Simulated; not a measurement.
Ir: several calculations on one system

**1. Relaxation**

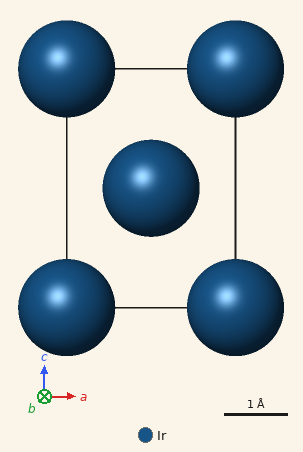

Starting structure of crystalline Ir (set up in Immm). A spheres-only model of the cell of the calculation, reduced to other axes, seen along the b axis. Lengths and directions refer to the drawn axes.

Case: uniaxial strain along a of +3.0 %; b, c and atoms relaxed.

All numbers below come from an electronic-structure code, DFT PBEsol, scalar-relativistic, plane waves, PAW.

Input
```yaml
crystal:
  lattice:
    - [1.9725235006, 1.9725235006, 0.0]
    - [-1.9007083247, 1.9007083247, 0.0]
    - [0.0, 0.0, 3.8014166493]
  atoms:
    - { symbol: Ir, position: [0.0, 0.0, 0.0] }
    - { symbol: Ir, position: [0.5, 0.5, 0.5] }
basis:
  ecutwfc: 420
kpoints:
  mp_grid: { grid: [20, 20, 14] }
hamiltonian:
  xc: pbesol
scf:
  occupations: { method: gaussian, width: 0.1 }
output:
  forces: true
  stress: true
  eigenvalues: true
relax:
  adjacent_minimum: "off"
  f_tol: 0.008
  max_steps: 40
  cell: { stress_tol: 0.015, fix: [a, angles] }
```

Launched with:
```bash
dft run input.yaml --threads 1 --pin off --max-ram 2560MiB --backend cpu --events-out ev --progress --plain --runs-dir out
```

Where does the relaxation end?

The atoms keep their places relative to the cell (all moves are under 0.005 Å). The drawn cell changes as follows: a 2.688 → 2.700 Å (+0.4 %), b unchanged at 2.790 Å, c 3.801 → 3.790 Å (−0.3 %); the volume changes by +0.1 %. Among the contacts that change: Ir1–Ir1 2.688 → 2.700 Å. The space group stays Immm (No. 71). After 2 accepted moves (4 points after the start) the energy has fallen by 0.6 meV per atom. All forces vanish by symmetry, so only the cell relaxes. The pressure goes from −4.78 to −5.37 GPa. The line search rejected the trial step at point 1 of the run, counted from 0. At 1 point the geometry stayed and the basis and grid were re-selected for the new cell (energy shift of less than 0.05 meV per atom at most each time).

Step by step:

```tsv
step	E − E(0), meV/atom	pressure, GPa	volume, Å³/atom	note
0	0.00	-4.78	14.252	
1	0.54	-6.24	14.306	rejected
2	-0.61	-5.41	14.274	
3	-0.61	-5.36	14.273	
4	-0.62	-5.37	14.273	same geometry, new basis
```

**2. Relaxation**

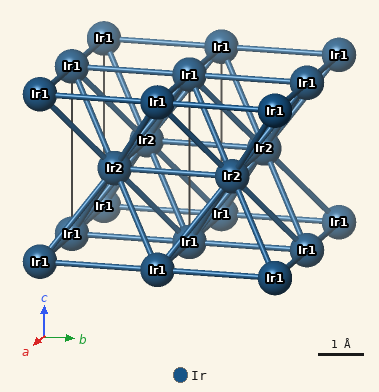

A crystal of Ir (set up in Immm), before the relaxation. A ball-and-stick model of the cell of the calculation, repeated 2 × 2 × 1 with one cell outlined, seen slightly off an axis.

Case: uniaxial strain along a of -3.0 %; b, c and atoms relaxed.

The calculation used an electronic-structure code, DFT PBEsol, scalar-relativistic, plane waves, PAW.

Input file:
```yaml
crystal:
  lattice:
    - [1.8576192191, 1.8576192191, 0.0]
    - [-1.9294343951, 1.9294343951, 0.0]
    - [0.0, 0.0, 3.8588687901]
  atoms:
    - { symbol: Ir, position: [0.0, 0.0, 0.0] }
    - { symbol: Ir, position: [0.5, 0.5, 0.5] }
basis:
  ecutwfc: 420
kpoints:
  mp_grid: { grid: [20, 20, 14] }
hamiltonian:
  xc: pbesol
scf:
  occupations: { method: gaussian, width: 0.1 }
output:
  forces: true
  stress: true
  eigenvalues: true
relax:
  adjacent_minimum: "off"
  f_tol: 0.008
  max_steps: 40
  cell: { stress_tol: 0.015, fix: [a, angles] }
```

Command:
```bash
dft run input.yaml --threads 1 --pin off --max-ram 2560MiB --backend cpu --events-out ev --progress --plain --runs-dir out
```

Q: Where does the relaxation end?

A: No atom moves by more than 0.005 Å relative to the cell. The drawn cell changes as follows: a unchanged at 2.627 Å, b 2.729 → 2.716 Å (−0.5 %), c 3.859 → 3.872 Å (+0.4 %); the volume changes by −0.1 %. Near-neighbour distances that change, for instance: Ir1–Ir1 2.729 → 2.716 Å. The space group stays Immm (No. 71). Over 2 accepted moves (4 points after the start) the energy falls by 0.6 meV per atom. All forces vanish by symmetry, so only the cell relaxes. Pressure: 7.02 GPa at the start and 7.41 GPa at the end. The line search rejected the trial step at point 1 of the run, counted from 0. At 1 point the geometry stayed and the basis and grid were re-selected for the new cell (energy shift of less than 0.05 meV per atom at most each time).

**3. A change**

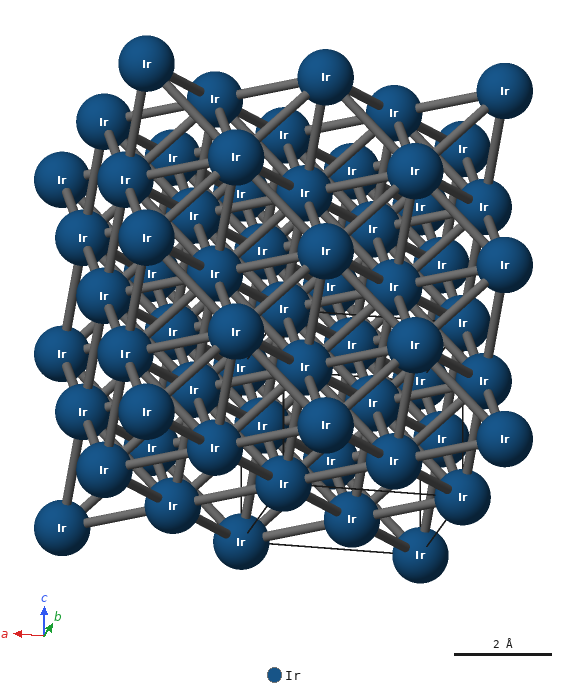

This is a crystal of Ir (set up in Fm-3m). Style: ball-and-stick. Shown: the conventional cell (4 times the calculation's cell), repeated 2 × 2 × 2 with one cell outlined, from a free direction. Lengths and directions refer to the drawn axes.

All numbers below come from DFT PBEsol, scalar-relativistic, plane waves, PAW. Settings: plane-wave cutoff 420 eV; k-point mesh 18 × 18 × 18; occupations gaussian; smearing width 0.1 eV; no spin polarisation.

The variant: The crystal is put under a hydrostatic pressure of 25 GPa. Cell and atoms are relaxed at that pressure.

Input file:
```yaml
crystal:
  lattice:
    - [0.0, 1.8787129438, 1.8787129438]
    - [1.8787129438, 0.0, 1.8787129438]
    - [1.8787129438, 1.8787129438, 0.0]
  atoms:
    - { symbol: Ir, position: [0.0, 0.0, 0.0] }
basis:
  ecutwfc: 420
kpoints:
  mp_grid: { grid: [18, 18, 18] }
hamiltonian:
  xc: pbesol
scf:
  occupations: { method: gaussian, width: 0.1 }
output:
  forces: true
  stress: true
  eigenvalues: true
relax:
  adjacent_minimum: "off"
  f_tol: 0.008
  max_steps: 50
  cell: { stress_tol: 0.08, p_target: 25.0 }
```

Run as
```bash
dft run input.yaml --threads 1 --pin off --max-ram 2560MiB --backend cpu --events-out ev --progress --plain --runs-dir out
```

Question: Predict the response.

Answer: Energy change: +56.3 meV per atom. The pressure goes from 0.0 to 25.0 GPa. The volume changes by −5.4 %, with a = b = c 3.830 → 3.759 Å (−1.9 %). No atom moves by more than 0.005 Å relative to the cell. Near-neighbour distances before and after: Ir–Ir 2.708 → 2.658 Å.

The changed structure in the same view:

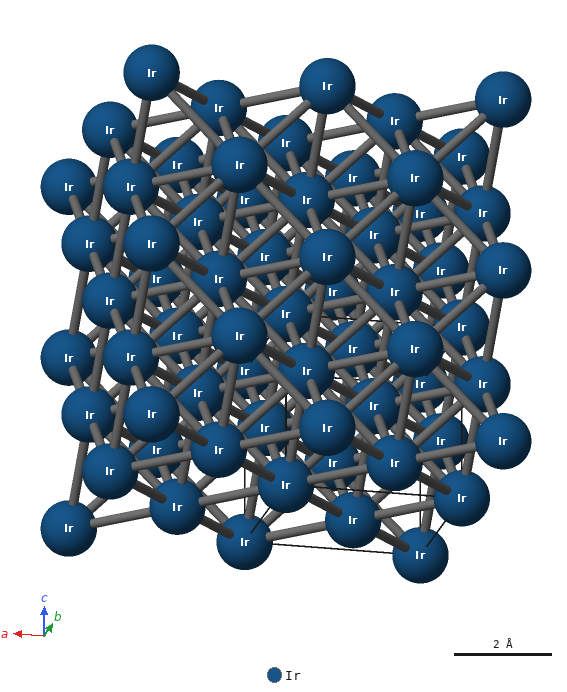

**4. Series**

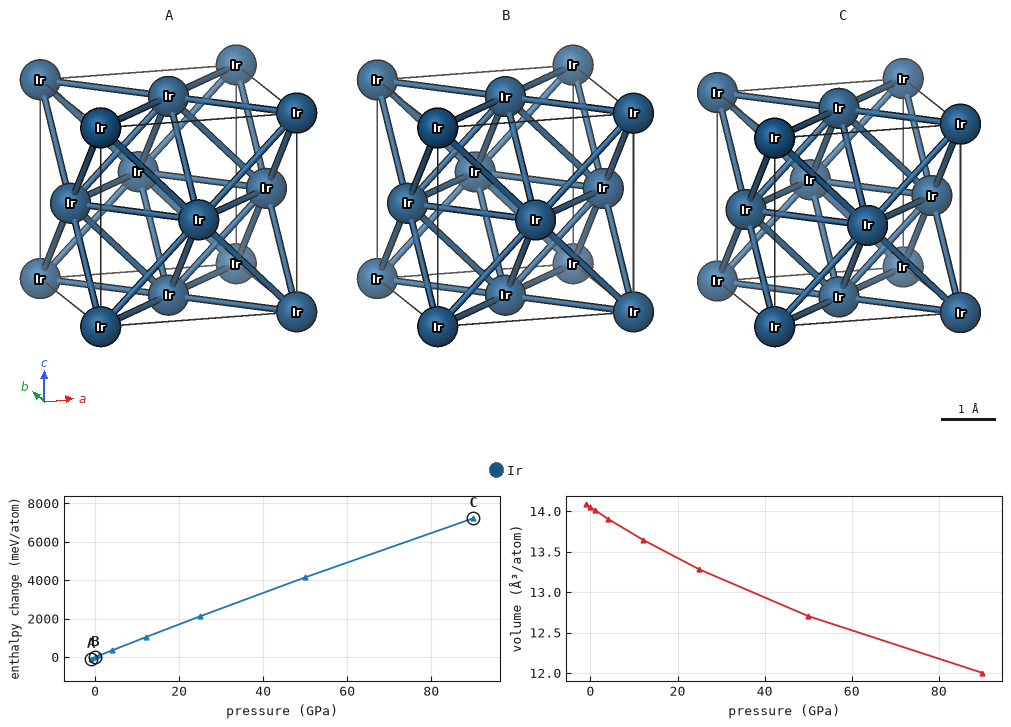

Members of a series of calculations on a crystal of Ir (set up in Fm-3m), marked on the first curve. A ball-and-stick model of the conventional cell (4 times the calculation's cell), seen slightly off an axis. Lengths and directions refer to the drawn axes.

Method: DFT PBEsol, scalar-relativistic, plane waves, PAW. Settings: plane-wave cutoff 420 eV; occupations gaussian; smearing width 0.1 eV; no spin polarisation. The k-mesh is chosen for each cell (18×18×18, 20×20×20).

Question: Describe the series.

Answer: The structure is relaxed at several pressures. A (pressure −1.0 GPa): enthalpy change −87.8 meV/atom, volume 14.09 Å³ per atom. B (pressure 0.0 GPa): enthalpy change 0.0 meV/atom, volume 14.05 Å³ per atom. C (pressure 90.0 GPa): enthalpy change 7229 meV/atom, volume 12.00 Å³ per atom. The rest compares A with C. The volume changes by −14.8 %, with a = b = c 3.834 → 3.635 Å (−5.2 %). Some distances before and after: Ir–Ir 2.711 → 2.570 Å.

Timing: 10 of the runs behind this took 5.1 s to 1.9 min of wall time each (median 9.4 s), on one thread of Arm Neoverse V1 or Arm Neoverse V2. The hosts were shared, and the program was a development build.
